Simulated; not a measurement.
# BaMn$_{2}$P$_{2}$: what the fields show

Input

```
crystal:
  lattice:
    - [-2.0580884821, 2.0580884821, 6.6585815368]
    - [2.0580884821, -2.0580884821, 6.6585815368]
    - [2.0580884821, 2.0580884821, -6.6585815368]
  atoms:
    - { symbol: Ba, position: [0.0, 0.0, 0.0] }
    - { symbol: Mn, position: [0.25, 0.75, 0.5], spin: 4.0 }
    - { symbol: Mn, position: [0.75, 0.25, 0.5], spin: 4.0 }
    - { symbol: P, position: [0.643, 0.643, 0.0] }
    - { symbol: P, position: [0.357, 0.357, 0.0] }
hamiltonian:
  xc: rpbe
  pseudopotentials: { kind: paw }
  dispersion: d3bj
magnetization:
  spin_polarized: true
kpoints:
  mp_grid: { grid: [9, 9, 9] }
scf:
  occupations: { method: fermi_dirac, width: 0.05 }
output:
  forces: true
  stress: true
  eigenvalues: true
  write_density: true
  write_potential: true
  elf: true
  volumetric_format: npy
```

Run with:

```sh
dft run input.yaml --threads 2 --pin off --max-ram 5120MiB --backend cpu --events-out ev --progress --plain --runs-dir out
```

Below, planes, directions and counts refer to the conventional cell (a = 4.12 Å, b = 4.12 Å, c = 13.32 Å, α = 90.00°, β = 90.00°, γ = 90.00°).

Space group I4/mmm; not relaxed (largest force 0.7 eV/Å); computed pressure about −20 GPa in this cell; the SCF solution may not be the lowest one; the program warned that another magnetic order may lie lower; spin-polarised.

The calculation used an electronic-structure code Kohn-Sham DFT of a periodic cell, RPBE with D3(BJ), built-in PAW.

Core electrons are frozen (PAW), and the valence fields are smoothed inside the atomic spheres.

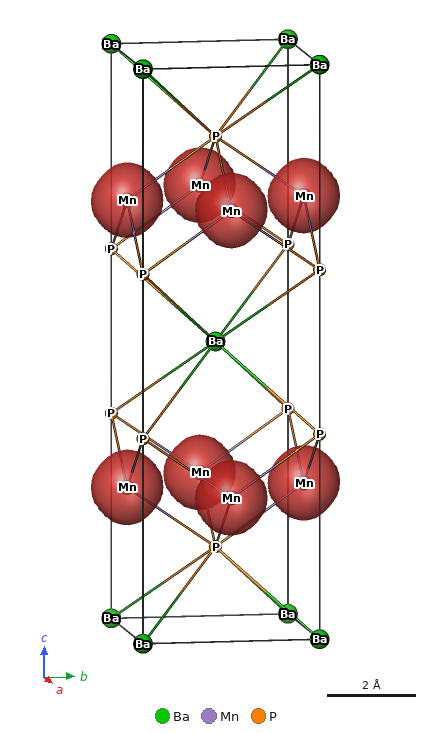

Figure 1. Isosurface of the spin density at +0.3 e/Å³ (red), seen slightly off an axis. Sticks mark near contacts.

### Where is the spin, and how is it ordered?

The spin density sits on Mn: +3.4 μB (×4) in one cell of 10 atoms, with smaller moments on P (up to −0.08 μB): parallel moments (a ferromagnetic arrangement) in this solution. The cell of the calculation (5 atoms) carries 7.2 μB of net spin moment.

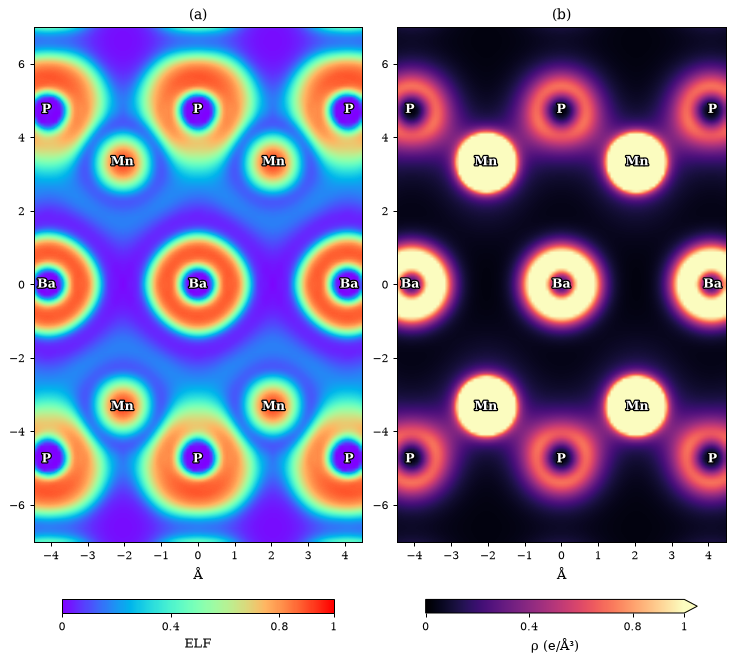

Figure 2. (a) electron localisation function; (b) valence electron density on the (100) plane of the conventional cell.

### Read the bonding off the picture.

Atoms in the plane: Ba, Mn and P. Mn–P (2.50 Å): ρ is about 0.39 e/Å³ halfway; the ELF peaks at about 0.80 in the valence shell of P, 0.9 Å from its nucleus, and is about 0.50 at the midpoint. Between the atoms the lowest density in this plane is 0.03 e/Å³. The features right at Ba and Mn lie inside the PAW spheres, where the map follows smoothed inner orbitals and isn't to be read closely.

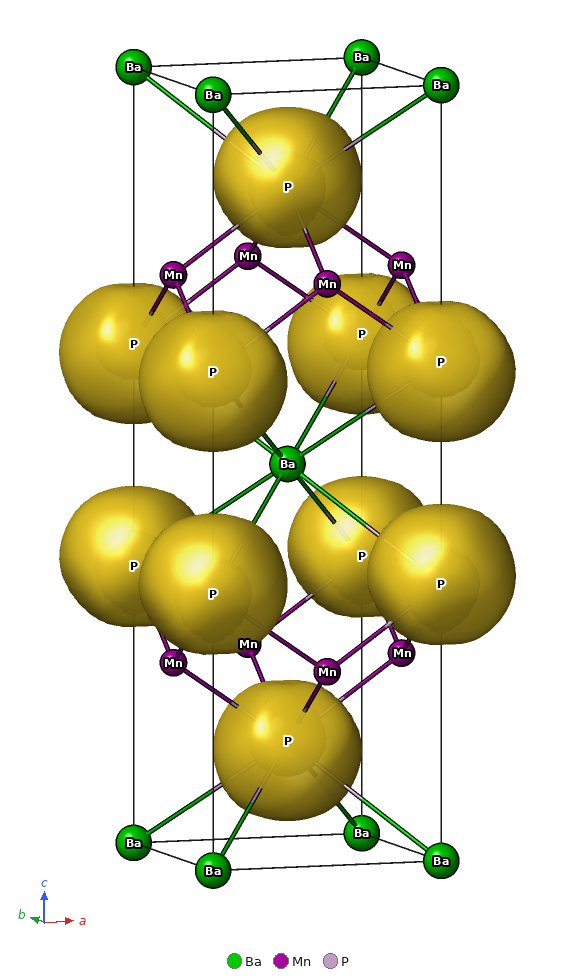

Figure 3. Isosurface of the electron localisation function at 0.7 (yellow), seen slightly off an axis. Core shells and regions of very low density are left out. Sticks mark near contacts.

### What do the ELF domains correspond to?

The surface consists of four regions wrapped around P (the valence shell of each), counted in one cell of 10 atoms. Any copies at cell faces, edges or corners count once.


 Ba–P (3.48 Å): the ELF peaks at about 0.85 in the valence shell of P, 0.9 Å from its nucleus, and drops to about 0.10 between the two atoms (no localised pair shows between them).

Run time: the RPBE+D3(BJ) single point behind this (5 atoms in its input) took 24 s (wall time) on 2 threads of Intel Xeon Platinum 8488C (Sapphire Rapids), with a peak memory of 0.79 GiB. The host was shared, so the time is rough. The program was a development build.
